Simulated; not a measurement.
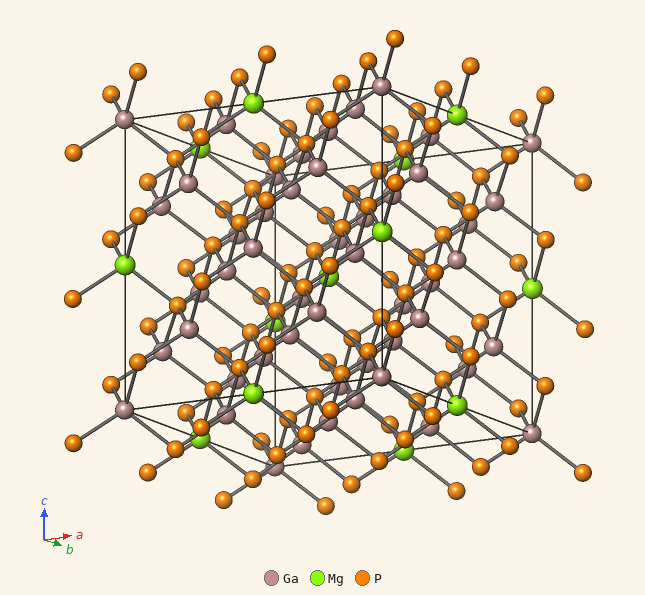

Shown here is a ball-and-stick view of the crystal, taken from a general direction. The parallelepiped is the drawn cell (a repeat of the simulation cell). A few atoms beyond the faces are included.

A stick is drawn for Ga–P up to 2.98 Å, Mg–P up to 3.08 Å (cut-off distances).

The composition is MgGa7P8.

Describe the environment of the Mg atoms.

Each Mg has four P in a tetrahedral arrangement.

What does the coordination shell of Ga look like?

Four P in a tetrahedral arrangement.

Describe the bonded network.

The bonds build a three-dimensional framework.

Provenance: a structure listed in the Materials Project, repeated into a supercell with a point defect put in. The atoms were relaxed in a fixed cell with DFT PBE, scalar-relativistic, plane waves, PAW.

The PBE relaxation behind this (16 atoms in its input) took 4 min on 4 threads of Intel Xeon at 2.7 GHz, with a peak memory of 1.3 GiB. The host was shared with other jobs. The program was a development build.
